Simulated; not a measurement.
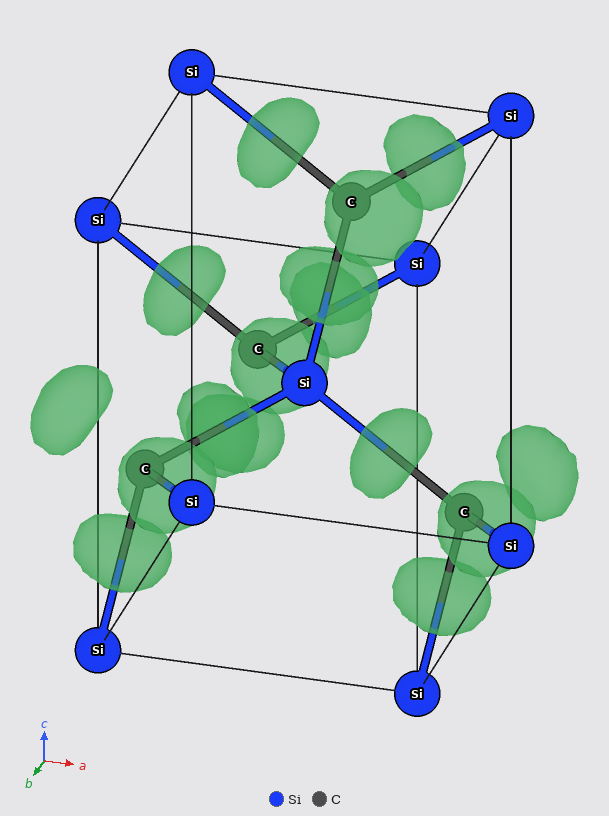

Figure. SiC. Isosurface of the ELF at 0.85 (green), seen at an oblique angle. Only the valence region is drawn (cores and ρ < 0.01 e/Å³ removed). Sticks mark near contacts.

Space group I-4m2; computed pressure about 21 GPa in this cell.

Method: DFT, PBE, PAW with the program's default frozen-core files, scalar-relativistic.

In a PAW calculation such maps are meaningful between the atoms, not at the nuclei.

Q: Describe the localisation domains.

A: The ELF exceeds this value in eight regions between bonded C–Si atoms (shared pairs), counted in one cell of 4 atoms. Regions shared between cells count once. Profiles from the grid: Si–C (1.85 Å): the ELF peaks at about 0.95 between the atoms: localised, covalent bonding.

Cost: the run behind this (2 atoms in its input) needed 11 s on one thread of Arm Neoverse V1, with a peak memory of 0.39 GiB. The host was shared, so the time is rough. The program was a development build.
